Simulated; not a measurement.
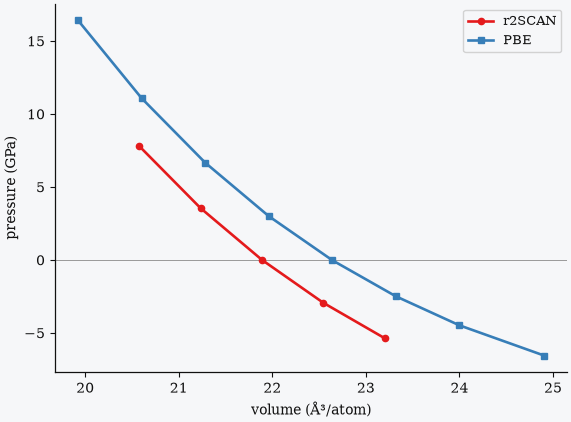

Plotted: pressure against volume, with one curve for each functional, for In₂Pt (space group Fm-3m).

How it was computed, with an electronic-structure code: third-order Birch-Murnaghan fit to density functional energies at scaled volumes of the given relaxed cell, shape and atoms relaxed at each volume (as far as symmetry leaves them free); energies count from the fitted minimum; plane waves with PAW datasets, Γ-centred k mesh. All runs: no spin polarisation.

k mesh 12×12×12; occupations Gaussian; smearing width 0.1 eV.

Settings that differ: r2SCAN: wave cutoff 500 eV; PBE: wave cutoff 420 eV.

Order the curves by fitted equilibrium volume, smallest first.

r2SCAN 21.89, PBE 22.64 Å³/atom.

Order the curves by fitted bulk modulus, smallest first.

PBE 91, r2SCAN 108 GPa.

For r2SCAN: read off the course of the pressure.

It falls from 7.81 GPa at volume 20.576 Å³/atom to −5.37 GPa at 23.203 Å³/atom, and changes sign near 21.89 Å³/atom.

For PBE: read off the course of the pressure.

It falls from 16.41 GPa at volume 19.924 Å³/atom to −6.55 GPa at 24.905 Å³/atom, and changes sign near 22.64 Å³/atom.

Timing: 13 of the runs behind this (inputs of 3 atoms) took 4.7 to 90 s of wall time each (median 6.7 s), on one thread of Arm Neoverse V1 or Arm Neoverse V2. For example: PBE single point (7 runs), 4.7 to 6.7 s each; r2SCAN cell relaxation, 90 s. Each time covers all that its run computed. The hosts were shared, so the times are rough. The program was a development build.
